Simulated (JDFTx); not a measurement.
# Geometry relaxation of Bi2S2O (part 2 of 4)

Continued. System: Bi2S2O (P4/nmm, 10 atoms in the cell). Method: Kohn-Sham DFT of a periodic cell, PBEsol, PseudoDojo-SR-PBEsol-0.4.1-standard, no spin polarisation (JDFTx 1.7.0 (patched build)); cutoff 1142.88 eV, 3×3×1 k-mesh, fermi-dirac of 0.05 eV. The structure derives from a Materials Project entry.

Geometry of the input (Å; fractional positions):
```
3.9541  0.0000  0.0000
0.0000  3.9541  0.0000
0.0000  0.0000  14.0506
Bi 0.0000  0.5000  0.4109
Bi 0.5000  0.0000  0.5891
Bi 0.5000  0.0000  0.1335
Bi 0.0000  0.5000  0.8665
S  0.5000  0.0000  0.3125
S  0.0000  0.5000  0.6875
S  0.0000  0.5000  0.1057
S  0.5000  0.0000  0.8943
O  0.5000  0.5000  0.5000
O  0.0000  0.0000  0.5000
```

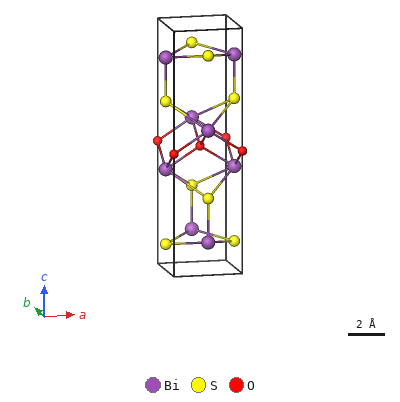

*The input geometry (ball-and-stick view of the cell of the calculation, seen slightly off an axis). An atom can appear more than once, as a periodic image.*

### The program's output, continued
```
-------- Electronic minimization -----------
Will mix electronic density at each iteration.
	FillingsUpdate:  mu: +0.333493902  nElectrons: 96.000000
	FillingsUpdate:  mu: +0.348888791  nElectrons: 96.000000
SCF: Cycle:  0   F: -358.357618274857373   dF: -5.335e-02   |Residual|: 2.378e-01   |deigs|: 5.602e-03
	FillingsUpdate:  mu: +0.343772004  nElectrons: 96.000000
SCF: Cycle:  1   F: -358.530764631673946   dF: -1.731e-01   |Residual|: 1.044e-01   |deigs|: 1.090e-02
	FillingsUpdate:  mu: +0.346297734  nElectrons: 96.000000
SCF: Cycle:  2   F: -358.537962607439340   dF: -7.198e-03   |Residual|: 3.402e-02   |deigs|: 3.814e-03
	FillingsUpdate:  mu: +0.344860510  nElectrons: 96.000000
SCF: Cycle:  3   F: -358.544962939891832   dF: -7.000e-03   |Residual|: 1.643e-02   |deigs|: 2.612e-03
	FillingsUpdate:  mu: +0.343545077  nElectrons: 96.000000
SCF: Cycle:  4   F: -358.546266220232212   dF: -1.303e-03   |Residual|: 5.889e-03   |deigs|: 1.863e-03
	FillingsUpdate:  mu: +0.342669266  nElectrons: 96.000000
SCF: Cycle:  5   F: -358.546582665903429   dF: -3.164e-04   |Residual|: 5.879e-03   |deigs|: 1.217e-03
	FillingsUpdate:  mu: +0.342471728  nElectrons: 96.000000
SCF: Cycle:  6   F: -358.546629056382017   dF: -4.639e-05   |Residual|: 6.478e-04   |deigs|: 1.920e-04
	FillingsUpdate:  mu: +0.342428318  nElectrons: 96.000000
SCF: Cycle:  7   F: -358.546631203694290   dF: -2.147e-06   |Residual|: 3.499e-04   |deigs|: 4.841e-05
	FillingsUpdate:  mu: +0.342408748  nElectrons: 96.000000
SCF: Cycle:  8   F: -358.546631589382798   dF: -3.857e-07   |Residual|: 3.601e-04   |deigs|: 1.705e-05
	FillingsUpdate:  mu: +0.342402113  nElectrons: 96.000000
SCF: Cycle:  9   F: -358.546631790902609   dF: -2.015e-07   |Residual|: 1.096e-04   |deigs|: 9.514e-06
	FillingsUpdate:  mu: +0.342402613  nElectrons: 96.000000
SCF: Cycle: 10   F: -358.546631805925585   dF: -1.502e-08   |Residual|: 4.196e-05   |deigs|: 3.350e-06
	FillingsUpdate:  mu: +0.342401734  nElectrons: 96.000000
SCF: Cycle: 11   F: -358.546631811594182   dF: -5.669e-09   |Residual|: 1.172e-05   |deigs|: 1.235e-06
	FillingsUpdate:  mu: +0.342401968  nElectrons: 96.000000
SCF: Cycle: 12   F: -358.546631813155727   dF: -1.562e-09   |Residual|: 5.588e-06   |deigs|: 3.382e-07
	FillingsUpdate:  mu: +0.342402167  nElectrons: 96.000000
SCF: Cycle: 13   F: -358.546631813803003   dF: -6.473e-10   |Residual|: 1.757e-06   |deigs|: 2.566e-07
	FillingsUpdate:  mu: +0.342402148  nElectrons: 96.000000
SCF: Cycle: 14   F: -358.546631814080285   dF: -2.773e-10   |Residual|: 1.092e-06   |deigs|: 2.975e-08
SCF: Converged (|Delta E|<1.000000e-09 for 2 iters).

Setting wave functions to eigenvectors of Hamiltonian
# Lattice vectors:
R =
[      7.43414            0            0  ]
[            0      7.43414            0  ]
[            0            0      26.4328  ]
unit cell volume = 1460.85

# Strain tensor in Cartesian coordinates:
[  -0.00508929            0            0  ]
[            0  -0.00508929            0  ]
[            0            0  -0.00448031  ]

# Stress tensor in Cartesian coordinates [Eh/a0^3]:
[  1.36637e-05            0            0  ]
[            0  1.36637e-05            0  ]
[            0            0  1.87445e-05  ]

# Ionic positions in cartesian coordinates:
ion Bi   0.000000000024873   3.717070318663650  10.825972468233333 1
ion Bi   3.717070318663650   0.000000000024873  15.606814894089762 1
ion Bi   3.717070318663650   0.000000000024873   3.522886166400935 1
ion Bi   0.000000000024873   3.717070318663650  22.909901195922160 1
ion S   3.717070318663650   0.000000000024873   8.278497820066066 1
ion S   0.000000000024873   3.717070318663650  18.154289542257033 1
ion S   0.000000000024873   3.717070318663650   2.815161955465329 1
ion S   3.717070318663650   0.000000000024873  23.617625406857762 1
ion O   3.717070318663650   3.717070318663650  13.216393681161549 1
ion O   0.000000000024873   0.000000000024873  13.216393681161549 1

# Forces in Cartesian coordinates:
force Bi   0.000000000000000  -0.000000000000000  -0.001822977120334 1
force Bi   0.000000000000000   0.000000000000000   0.001822977120338 1
force Bi   0.000000000000000   0.000000000000000  -0.001273093567659 1
force Bi  -0.000000000000000   0.000000000000000   0.001273093567658 1
force S   0.000000000000000   0.000000000000000   0.001736670972332 1
force S   0.000000000000000   0.000000000000000  -0.001736670972331 1
force S  -0.000000000000000   0.000000000000000   0.001512175886243 1
force S  -0.000000000000000  -0.000000000000000  -0.001512175886243 1
force O   0.000000000000000  -0.000000000000000   0.000000000000000 1
force O   0.000000000000000  -0.000000000000000  -0.000000000000000 1

# Energy components:
   Eewald =     -243.8436729566797965
       EH =      111.0773925372480875
     Eloc =     -299.3501810369334635
      Enl =      -60.3533628831657154
      Exc =     -106.7475498047753746
 Exc_core =       46.3012800082849267
       KE =      194.3694623222172595
-------------------------------------
     Etot =     -358.5466318138040833
       TS =        0.0000000002762045
-------------------------------------
        F =     -358.5466318140802855

LatticeMinimize: Iter:   2  F: -358.546631814080285  |grad|_K:  5.691e-03  alpha:  1.000e+00  linmin: -2.364e-01

#--- Lowdin population analysis ---
# oxidation-state Bi +1.218 +1.218 +0.768 +0.768
# oxidation-state S -0.519 -0.519 -0.491 -0.491
# oxidation-state O -0.770 -0.770

-------- Electronic minimization -----------
Will mix electronic density at each iteration.
	FillingsUpdate:  mu: +0.342402148  nElectrons: 96.000000
	FillingsUpdate:  mu: +0.347985276  nElectrons: 96.000000
SCF: Cycle:  0   F: -358.544644563927363   dF: +1.984e-03   |Residual|: 1.045e-02   |deigs|: 1.665e-05
	FillingsUpdate:  mu: +0.347017171  nElectrons: 96.000000
SCF: Cycle:  1   F: -358.546300519658644   dF: -1.656e-03   |Residual|: 6.071e-03   |deigs|: 1.183e-03
	FillingsUpdate:  mu: +0.346893881  nElectrons: 96.000000
SCF: Cycle:  2   F: -358.546537721197751   dF: -2.372e-04   |Residual|: 2.194e-03   |deigs|: 4.535e-04
	FillingsUpdate:  mu: +0.346312315  nElectrons: 96.000000
SCF: Cycle:  3   F: -358.546812459482965   dF: -2.747e-04   |Residual|: 1.484e-03   |deigs|: 7.705e-04
	FillingsUpdate:  mu: +0.346009875  nElectrons: 96.000000
SCF: Cycle:  4   F: -358.546846090115764   dF: -3.363e-05   |Residual|: 6.988e-04   |deigs|: 3.657e-04
	FillingsUpdate:  mu: +0.345918673  nElectrons: 96.000000
SCF: Cycle:  5   F: -358.546848824202243   dF: -2.734e-06   |Residual|: 3.157e-04   |deigs|: 1.023e-04
	FillingsUpdate:  mu: +0.345899313  nElectrons: 96.000000
SCF: Cycle:  6   F: -358.546848982457732   dF: -1.583e-07   |Residual|: 1.046e-04   |deigs|: 1.499e-05
	FillingsUpdate:  mu: +0.345898955  nElectrons: 96.000000
SCF: Cycle:  7   F: -358.546849013605311   dF: -3.115e-08   |Residual|: 3.413e-05   |deigs|: 3.187e-06
	FillingsUpdate:  mu: +0.345899499  nElectrons: 96.000000
SCF: Cycle:  8   F: -358.546849024533117   dF: -1.093e-08   |Residual|: 1.353e-05   |deigs|: 1.037e-06
	FillingsUpdate:  mu: +0.345900426  nElectrons: 96.000000
SCF: Cycle:  9   F: -358.546849028763177   dF: -4.230e-09   |Residual|: 4.237e-06   |deigs|: 1.177e-06
	FillingsUpdate:  mu: +0.345900236  nElectrons: 96.000000
SCF: Cycle: 10   F: -358.546849031046236   dF: -2.283e-09   |Residual|: 3.132e-06   |deigs|: 3.201e-07
	FillingsUpdate:  mu: +0.345900448  nElectrons: 96.000000
SCF: Cycle: 11   F: -358.546849031758825   dF: -7.126e-10   |Residual|: 2.184e-06   |deigs|: 3.249e-07
	FillingsUpdate:  mu: +0.345900512  nElectrons: 96.000000
SCF: Cycle: 12   F: -358.546849032099431   dF: -3.406e-10   |Residual|: 2.154e-06   |deigs|: 8.423e-08
SCF: Converged (|Delta E|<1.000000e-09 for 2 iters).

Setting wave functions to eigenvectors of Hamiltonian
# Lattice vectors:
R =
[      7.42727            0            0  ]
[            0      7.42727            0  ]
[            0            0      26.3376  ]
unit cell volume = 1452.9

# Strain tensor in Cartesian coordinates:
[  -0.00600853            0            0  ]
[            0  -0.00600853            0  ]
[            0            0  -0.00806519  ]

# Stress tensor in Cartesian coordinates [Eh/a0^3]:
[  2.43926e-06            0            0  ]
[            0  2.43926e-06            0  ]
[            0            0   9.7654e-06  ]

# Ionic positions in cartesian coordinates:
ion Bi   0.000000000024850   3.713635960141080  10.774766540207613 1
ion Bi   3.713635960141080   0.000000000024850  15.562835951320858 1
ion Bi   3.713635960141080   0.000000000024850   3.505443053901586 1
ion Bi   0.000000000024850   3.713635960141080  22.832159437626888 1
ion S   3.713635960141080   0.000000000024850   8.258444408786387 1
ion S   0.000000000024850   3.713635960141080  18.079158082742094 1
ion S   0.000000000024850   3.713635960141080   2.823948606113216 1
ion S   3.713635960141080   0.000000000024850  23.513653885415255 1
ion O   3.713635960141080   3.713635960141080  13.168801245764238 1
ion O   0.000000000024850   0.000000000024850  13.168801245764238 1

# Forces in Cartesian coordinates:
force Bi   0.000000000000000  -0.000000000000000  -0.001008561654500 1
force Bi  -0.000000000000000  -0.000000000000000   0.001008561654502 1
force Bi   0.000000000000000  -0.000000000000000  -0.000905760462514 1
force Bi   0.000000000000000  -0.000000000000000   0.000905760462514 1
force S   0.000000000000000  -0.000000000000000   0.001146952636257 1
force S   0.000000000000000  -0.000000000000000  -0.001146952636256 1
force S   0.000000000000000  -0.000000000000000   0.000982698699668 1
force S  -0.000000000000000  -0.000000000000000  -0.000982698699668 1
force O   0.000000000000000   0.000000000000000  -0.000000000000000 1
force O   0.000000000000000   0.000000000000000   0.000000000000000 1

# Energy components:
   Eewald =     -244.6978686620249448
       EH =      110.5072997921919722
     Eloc =     -297.9419166826551191
      Enl =      -60.3504330231516519
      Exc =     -106.7594497601161834
 Exc_core =       46.3012801499547351
       KE =      194.3942391539875416
-------------------------------------
     Etot =     -358.5468490318136219
       TS =        0.0000000002858157
-------------------------------------
        F =     -358.5468490320994306

LatticeMinimize: Iter:   3  F: -358.546849032099431  |grad|_K:  3.159e-03  alpha:  1.000e+00  linmin: -2.758e-01

#--- Lowdin population analysis ---
# oxidation-state Bi +1.215 +1.215 +0.766 +0.766
# oxidation-state S -0.515 -0.515 -0.490 -0.490
# oxidation-state O -0.770 -0.770

-------- Electronic minimization -----------
Will mix electronic density at each iteration.
	FillingsUpdate:  mu: +0.345900512  nElectrons: 96.000000
	FillingsUpdate:  mu: +0.348306159  nElectrons: 96.000000
SCF: Cycle:  0   F: -358.544820654834609   dF: +1.934e-03   |Residual|: 1.020e-02   |deigs|: 1.428e-05
	FillingsUpdate:  mu: +0.347373605  nElectrons: 96.000000
SCF: Cycle:  1   F: -358.546421262784122   dF: -1.601e-03   |Residual|: 5.328e-03   |deigs|: 1.121e-03
	FillingsUpdate:  mu: +0.347253195  nElectrons: 96.000000
[... 9 further cycles ...]
SCF: Cycle: 11   F: -358.546933229571152   dF: -6.838e-10   |Residual|: 1.662e-06   |deigs|: 2.513e-07
	FillingsUpdate:  mu: +0.346366490  nElectrons: 96.000000
SCF: Cycle: 12   F: -358.546933229971103   dF: -4.000e-10   |Residual|: 8.539e-07   |deigs|: 2.364e-07
SCF: Converged (|Delta E|<1.000000e-09 for 2 iters).

Setting wave functions to eigenvectors of Hamiltonian
# Lattice vectors:
R =
[      7.43552            0            0  ]
[            0      7.43552            0  ]
[            0            0      26.2597  ]
unit cell volume = 1451.82

# Strain tensor in Cartesian coordinates:
[  -0.00490411            0            0  ]
[            0  -0.00490411            0  ]
[            0            0    -0.010998  ]

# Stress tensor in Cartesian coordinates [Eh/a0^3]:
[   7.5751e-06            0            0  ]
[            0   7.5751e-06            0  ]
[            0            0  9.73407e-06  ]

# Ionic positions in cartesian coordinates:
ion Bi   0.000000000024878   3.717762168809555  10.735481069918880 1
ion Bi   3.717762168809555   0.000000000024878  15.524250028755045 1
ion Bi   3.717762168809555   0.000000000024878   3.487927362784196 1
ion Bi   0.000000000024878   3.717762168809555  22.771803735889726 1
ion S   3.717762168809555   0.000000000024878   8.244576107465315 1
ion S   0.000000000024878   3.717762168809555  18.015154991208611 1
ion S   0.000000000024878   3.717762168809555   2.835214162291915 1
ion S   3.717762168809555   0.000000000024878  23.424516936382005 1
ion O   3.717762168809555   3.717762168809555  13.129865549336962 1
ion O   0.000000000024878   0.000000000024878  13.129865549336962 1

# Forces in Cartesian coordinates:
force Bi  -0.000000000000000  -0.000000000000000  -0.000146271503230 1
force Bi  -0.000000000000000   0.000000000000000   0.000146271503230 1
force Bi   0.000000000000000   0.000000000000000  -0.000005503182080 1
force Bi   0.000000000000000   0.000000000000000   0.000005503182080 1
force S  -0.000000000000000  -0.000000000000000   0.000220390388730 1
force S  -0.000000000000000   0.000000000000000  -0.000220390388729 1
force S   0.000000000000000   0.000000000000000   0.000483169928405 1
force S   0.000000000000000   0.000000000000000  -0.000483169928406 1
force O   0.000000000000000   0.000000000000000  -0.000000000000000 1
force O   0.000000000000000   0.000000000000000  -0.000000000000000 1

# Energy components:
   Eewald =     -245.1234212190124140
       EH =      110.1332680407142135
     Eloc =     -297.1370109804160506
      Enl =      -60.3498001847274779
      Exc =     -106.7568513297332800
 Exc_core =       46.3012800766623513
       KE =      194.3856023668751618
-------------------------------------
     Etot =     -358.5469332296375455
       TS =        0.0000000003335619
-------------------------------------
        F =     -358.5469332299711027

LatticeMinimize: Iter:   4  F: -358.546933229971103  |grad|_K:  2.001e-03  alpha:  1.000e+00  linmin: -5.885e-02

#--- Lowdin population analysis ---
# oxidation-state Bi +1.214 +1.214 +0.765 +0.765
# oxidation-state S -0.513 -0.513 -0.490 -0.490
# oxidation-state O -0.769 -0.769

-------- Electronic minimization -----------
Will mix electronic density at each iteration.
	FillingsUpdate:  mu: +0.346366490  nElectrons: 96.000000
	FillingsUpdate:  mu: +0.349525837  nElectrons: 96.000000
SCF: Cycle:  0   F: -358.546860320786607   dF: +4.332e-05   |Residual|: 2.100e-03   |deigs|: 4.078e-06
	FillingsUpdate:  mu: +0.349379714  nElectrons: 96.000000
SCF: Cycle:  1   F: -358.546922778858686   dF: -6.246e-05   |Residual|: 1.042e-03   |deigs|: 2.514e-04
	FillingsUpdate:  mu: +0.349241120  nElectrons: 96.000000
[... 6 further cycles ...]
SCF: Cycle:  8   F: -358.546959505737277   dF: -7.975e-10   |Residual|: 3.362e-06   |deigs|: 4.067e-07
	FillingsUpdate:  mu: +0.349065265  nElectrons: 96.000000
SCF: Cycle:  9   F: -358.546959506072483   dF: -3.352e-10   |Residual|: 1.704e-06   |deigs|: 2.571e-07
SCF: Converged (|Delta E|<1.000000e-09 for 2 iters).

Setting wave functions to eigenvectors of Hamiltonian
# Lattice vectors:
R =
[      7.42743            0            0  ]
[            0      7.42743            0  ]
[            0            0      26.1959  ]
unit cell volume = 1445.14

# Strain tensor in Cartesian coordinates:
[  -0.00598757            0            0  ]
[            0  -0.00598757            0  ]
[            0            0   -0.0134002  ]

# Stress tensor in Cartesian coordinates [Eh/a0^3]:
[ -5.14977e-06            0            0  ]
[            0 -5.14977e-06            0  ]
[            0            0 -4.16314e-06  ]

# Ionic positions in cartesian coordinates:
ion Bi   0.000000000024850   3.713714269332549  10.707481602423147 1
ion Bi   3.713714269332549   0.000000000024850  15.488467648959448 1
ion Bi   3.713714269332549   0.000000000024850   3.479809656424967 1
ion Bi   0.000000000024850   3.713714269332549  22.716139594957628 1
ion S   3.713714269332549   0.000000000024850   8.228248476129414 1
ion S   0.000000000024850   3.713714269332549  17.967700775253189 1
ion S   0.000000000024850   3.713714269332549   2.839588492088250 1
ion S   3.713714269332549   0.000000000024850  23.356360759294343 1
ion O   3.713714269332549   3.713714269332549  13.097974625691299 1
ion O   0.000000000024850   0.000000000024850  13.097974625691299 1

# Forces in Cartesian coordinates:
force Bi   0.000000000000000  -0.000000000000000  -0.000899563433586 1
force Bi   0.000000000000000  -0.000000000000000   0.000899563433586 1
force Bi  -0.000000000000000   0.000000000000000  -0.000464129392250 1
force Bi  -0.000000000000000  -0.000000000000000   0.000464129392250 1
force S   0.000000000000000  -0.000000000000000   0.000574702508406 1
force S   0.000000000000000  -0.000000000000000  -0.000574702508406 1
force S   0.000000000000000   0.000000000000000   0.000201838327424 1
force S   0.000000000000000   0.000000000000000  -0.000201838327423 1
force O   0.000000000000000  -0.000000000000000  -0.000000000000000 1
force O   0.000000000000000   0.000000000000000  -0.000000000000000 1

# Energy components:
   Eewald =     -245.5510015023700134
       EH =      109.9312528502439221
     Eloc =     -296.5275431816903620
      Enl =      -60.3488197710216099
      Exc =     -106.7706466503615843
 Exc_core =       46.3012801401684655
       KE =      194.4185186093032485
-------------------------------------
     Etot =     -358.5469595057278980
       TS =        0.0000000003445816
-------------------------------------
        F =     -358.5469595060724828

LatticeMinimize: Iter:   5  F: -358.546959506072483  |grad|_K:  1.980e-03  alpha:  1.000e+00  linmin:  8.924e-02

#--- Lowdin population analysis ---
# oxidation-state Bi +1.214 +1.214 +0.764 +0.764
# oxidation-state S -0.512 -0.512 -0.490 -0.490
# oxidation-state O -0.770 -0.770

-------- Electronic minimization -----------
Will mix electronic density at each iteration.
	FillingsUpdate:  mu: +0.349065265  nElectrons: 96.000000
	FillingsUpdate:  mu: +0.350621433  nElectrons: 96.000000
SCF: Cycle:  0   F: -358.546047763235890   dF: +8.478e-04   |Residual|: 7.786e-03   |deigs|: 6.787e-06
	FillingsUpdate:  mu: +0.349902858  nElectrons: 96.000000
SCF: Cycle:  1   F: -358.546770199520779   dF: -7.224e-04   |Residual|: 4.449e-03   |deigs|: 8.541e-04
	FillingsUpdate:  mu: +0.349874385  nElectrons: 96.000000
[... 8 further cycles ...]
SCF: Cycle: 10   F: -358.546969611746533   dF: -7.896e-10   |Residual|: 1.866e-06   |deigs|: 1.317e-06
	FillingsUpdate:  mu: +0.349293538  nElectrons: 96.000000
SCF: Cycle: 11   F: -358.546969612229475   dF: -4.829e-10   |Residual|: 1.686e-06   |deigs|: 1.452e-06
SCF: Converged (|Delta E|<1.000000e-09 for 2 iters).

Setting wave functions to eigenvectors of Hamiltonian
# Lattice vectors:
R =
[       7.4322            0            0  ]
[            0       7.4322            0  ]
[            0            0      26.1562  ]
unit cell volume = 1444.81

# Strain tensor in Cartesian coordinates:
[  -0.00534882            0            0  ]
[            0  -0.00534882            0  ]
[            0            0    -0.014897  ]
```

The PBEsol cell relaxation behind this (10 atoms in its input) took 5.1 min (wall time) on 2 threads of AMD EPYC 9R45 (Zen 5). The command was `jdftx -c 2 -i Bi2S2O.in -o Bi2S2O.out`. The host was shared, so the time is rough.
